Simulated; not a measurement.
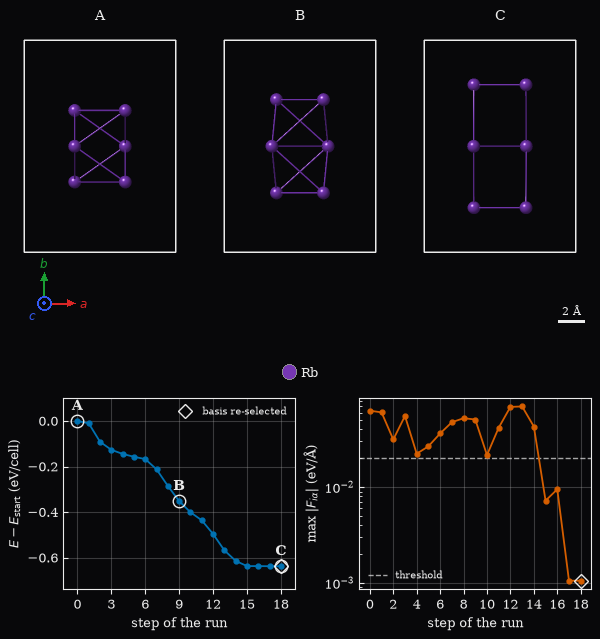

Frames of a relaxation of a wire of composition Rb, marked on the history of the run. The picture is a ball-and-stick view of the cell of the calculation, with the vacuum cut short, seen along the c axis.

Method: DFT PBE, scalar-relativistic, plane waves, PAW; settings changed.

Input file:
```yaml
crystal:
  lattice:
    - [13.0, 0.0, 0.0]
    - [0.0, 15.0, 0.0]
    - [0.0, 0.0, 8.018623048]
  atoms:
    - { symbol: Rb, position: [0.6542042894, 0.5, 0.0] }
    - { symbol: Rb, position: [0.3457957106, 0.5, 0.5] }
    - { symbol: Rb, position: [0.3457957106, 0.6890007578, 0.0] }
    - { symbol: Rb, position: [0.3457957106, 0.3109992422, 0.0] }
    - { symbol: Rb, position: [0.6542042894, 0.6890007578, 0.5] }
    - { symbol: Rb, position: [0.6542042894, 0.3109992422, 0.5] }
basis:
  ecutwfc: 420
kpoints:
  mp_grid: { grid: [1, 1, 4] }
hamiltonian:
  xc: pbe
scf:
  occupations: { method: gaussian, width: 0.1 }
output:
  forces: true
  eigenvalues: true
  stress: true
relax:
  adjacent_minimum: "off"
  f_tol: 0.02
  max_steps: 45
  cell: { fix: [a, b, alpha, beta, gamma], stress_tol: 0.03 }
```

Run as
```bash
dft run input.yaml --threads 4 --pin off --max-ram 9216MiB --backend cpu --events-out ev --progress --plain --runs-dir out
```

Describe the path.

Answer. The largest moves relative to the structure's centre, 2.04 Å, are those of Rb3, Rb4, Rb5 and Rb6. Along the periodic axis the drawn cell goes c 8.019 → 4.802 Å (−40.1 %). Among the contacts that change: Rb1–Rb1 8.019 → 4.802 Å, Rb1–Rb3 4.910 → 6.396 Å, Rb3–Rb5 5.670 → 4.771 Å, Rb1–Rb2 5.670 → 4.811 Å. The energy falls by 0.637 eV per cell of the calculation in 17 accepted moves (18 points after the start). The largest force component goes from 0.063 to 0.0011 eV/Å. The SCF was repeated once at an unchanged geometry on a basis and grid sized afresh for the cell, which shifted the energy by 0.1 meV per cell of the calculation at most. Energy changes below include the shifts from bases selected anew. From step 0 to 9: Rb atoms move most (0.87 Å), energy −0.352 eV per cell of the calculation. From step 9 to 18: Rb atoms move most (1.19 Å), energy −0.286 eV per cell of the calculation.

```json
{"step": "0", "E − E(0), meV/atom": "0.00", "largest force component, eV/Å": "0.0627", "note": ""}
{"step": "1", "E − E(0), meV/atom": "-1.68", "largest force component, eV/Å": "0.0603", "note": ""}
{"step": "2", "E − E(0), meV/atom": "-15.20", "largest force component, eV/Å": "0.0314", "note": ""}
{"step": "3", "E − E(0), meV/atom": "-21.10", "largest force component, eV/Å": "0.0553", "note": ""}
{"step": "4", "E − E(0), meV/atom": "-24.08", "largest force component, eV/Å": "0.0223", "note": ""}
{"step": "5", "E − E(0), meV/atom": "-26.18", "largest force component, eV/Å": "0.0267", "note": ""}
{"step": "6", "E − E(0), meV/atom": "-27.86", "largest force component, eV/Å": "0.0363", "note": ""}
{"step": "7", "E − E(0), meV/atom": "-35.34", "largest force component, eV/Å": "0.0475", "note": ""}
{"step": "8", "E − E(0), meV/atom": "-47.48", "largest force component, eV/Å": "0.0524", "note": ""}
{"step": "9", "E − E(0), meV/atom": "-58.60", "largest force component, eV/Å": "0.0508", "note": ""}
{"step": "10", "E − E(0), meV/atom": "-66.75", "largest force component, eV/Å": "0.0216", "note": ""}
{"step": "11", "E − E(0), meV/atom": "-72.64", "largest force component, eV/Å": "0.0417", "note": ""}
{"step": "12", "E − E(0), meV/atom": "-82.64", "largest force component, eV/Å": "0.0687", "note": ""}
{"step": "13", "E − E(0), meV/atom": "-94.59", "largest force component, eV/Å": "0.0695", "note": ""}
{"step": "14", "E − E(0), meV/atom": "-102.31", "largest force component, eV/Å": "0.0429", "note": ""}
{"step": "15", "E − E(0), meV/atom": "-106.12", "largest force component, eV/Å": "0.0072", "note": ""}
{"step": "16", "E − E(0), meV/atom": "-106.13", "largest force component, eV/Å": "0.0095", "note": ""}
{"step": "17", "E − E(0), meV/atom": "-106.23", "largest force component, eV/Å": "0.0011", "note": ""}
{"step": "18", "E − E(0), meV/atom": "-106.21", "largest force component, eV/Å": "0.0011", "note": "same geometry, new basis"}
```

Limits of the set-up: the k-point mesh may be coarse for a cell with partly filled bands.

Timing: the run behind this (6 atoms in its input) took 67 s of wall time on 4 threads of Arm Neoverse V2, with a peak memory of 1.4 GiB. The host was shared, so the time is rough. The program was a development build.
